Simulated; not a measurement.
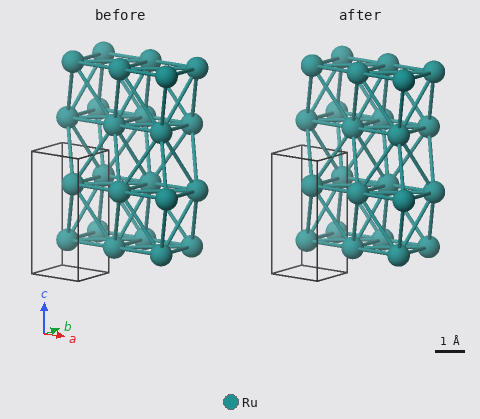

The structure of crystalline Ru (set up in P6_3/mmc) before (left) and after (right) a relaxation, at one scale.

A ball-and-stick model of the cell of the calculation, repeated 3 × 2 × 2 with one cell outlined, seen slightly off an axis.

The run lets cell and atoms move.

The calculation used Kohn-Sham DFT of a periodic cell, r2SCAN, built-in PAW.

The input:
```yaml
crystal:
  lattice:
    - [2.7058, 0.0, 0.0]
    - [-1.3529, 2.3432915376, 0.0]
    - [0.0, 0.0, 4.2819]
  atoms:
    - { symbol: Ru, position: [0.6666666667, 0.3333333333, 0.75] }
    - { symbol: Ru, position: [0.3333333333, 0.6666666667, 0.25] }
hamiltonian:
  xc: r2scan
  pseudopotentials: { kind: paw }
kpoints:
  mp_grid: { grid: [11, 11, 6] }
scf:
  occupations: { method: fermi_dirac, width: 0.05 }
output:
  forces: true
  stress: true
  eigenvalues: true
  write_density: true
  write_potential: true
  elf: true
  volumetric_format: npy
relax:
  f_tol: 0.01
  max_steps: 40
  cell: { stress_tol: 0.05, p_target: 20.0 }
```

Launched with:
```bash
dft run input.yaml --threads 2 --pin off --max-ram 5632MiB --backend cpu --events-out ev --progress --plain --runs-dir out
```

> Summarise the run.

The atoms keep their places relative to the cell (all moves are under 0.005 Å). Cell: a = b 2.706 → 2.653 Å (−1.9 %), c 4.282 → 4.202 Å (−1.9 %). Volume −5.7 %. Near-neighbour distances that change, for instance: Ru–Ru 2.706 → 2.653 Å, Ru–Ru 2.650 → 2.600 Å. The space group stays P6_3/mmc (No. 194). After 3 accepted moves (5 points after the start) the energy has risen by 80.3 meV per cell of the calculation. With the target pressure of 20 GPa, the enthalpy E + pV changes by −0.111 eV per cell of the calculation. All forces vanish by symmetry, so only the cell relaxes. The pressure goes from −2.02 to 19.96 GPa. The line search rejected the trial step at point 1 of the run, counted from 0. The SCF was repeated once at an unchanged geometry on a basis and grid sized afresh for the cell, which shifted the energy by 0.8 meV per cell of the calculation at most. Cost: 16 s on 2 threads of Arm Neoverse V1, on a shared host, peak memory 0.38 GiB.
